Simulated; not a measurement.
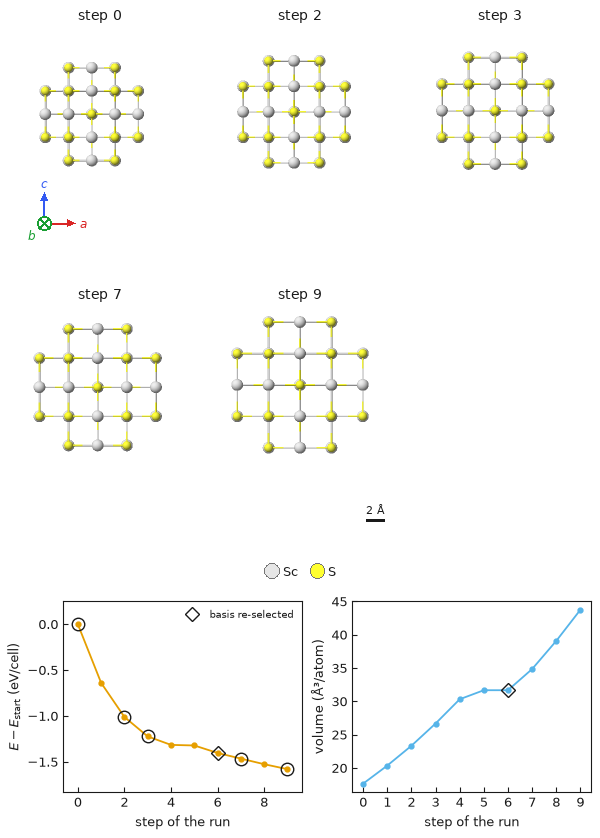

Frames of a relaxation of a crystal of ScS (set up in Fm-3m), marked on the history of the run. Style: ball-and-stick. Shown: the conventional cell (4 times the calculation's cell), along the b axis. Lengths and directions refer to the drawn axes.

The calculation used DFT PBE, scalar-relativistic, plane waves, PAW; settings changed.

Input file:
```yaml
crystal:
  lattice:
    - [0.0, 2.6042159598, 2.6042159598]
    - [2.6042159598, 0.0, 2.6042159598]
    - [2.6042159598, 2.6042159598, 0.0]
  atoms:
    - { symbol: Sc, position: [0.0, 0.0, 0.0] }
    - { symbol: S, position: [0.5, 0.5, 0.5] }
basis:
  ecutwfc: 420
kpoints:
  mp_grid: { grid: [14, 14, 14] }
hamiltonian:
  xc: pbe
scf:
  occupations: { method: fermi_dirac, width: 2.0 }
  max_iter: 100
output:
  forces: true
  eigenvalues: true
  stress: true
relax:
  adjacent_minimum: "off"
  f_tol: 0.005
  max_steps: 80
  cell: { stress_tol: 0.05 }
```

Run as
```bash
dft run input.yaml --threads 2 --pin off --max-ram 5120MiB --backend cpu --events-out ev --progress --plain --runs-dir out
```

> Describe the path.

The run was cut off at its time limit before the relaxation converged, so the last structure is only a point on the way. The input was poor on purpose: a smearing of electronvolts. The energy falls by 1.578 eV per cell of the calculation in 8 accepted moves (9 points after the start). All forces vanish by symmetry, so only the cell relaxes. The pressure goes from 25.54 to 0.85 GPa. At 1 point the geometry stayed and the basis and grid were re-selected for the new cell (energy shift of 81.6 meV per cell of the calculation at most each time). No atom moves by more than 0.005 Å relative to the cell. The drawn cell changes as follows: a = b = c 5.208 → 7.048 Å (+35.3 %); the volume changes by +147.8 %. Near-neighbour distances that change, for instance: Sc1–S2 2.604 → 3.524 Å. The space group stays Fm-3m (No. 225). From step 0 to 2: volume +32.2 %, energy −1.010 eV per cell of the calculation. From step 2 to 3: volume +14.3 %, energy −0.212 eV per cell of the calculation. From step 3 to 7: volume +30.6 %, energy −0.242 eV per cell of the calculation. From step 7 to 9: volume +25.5 %, energy −0.115 eV per cell of the calculation.

Cost: the run behind this (2 atoms in its input) was stopped at its time limit after 55 s of wall time on 2 threads of Arm Neoverse N1, with a peak memory of 0.44 GiB. The host was shared, so the time is rough. The program was a development build.
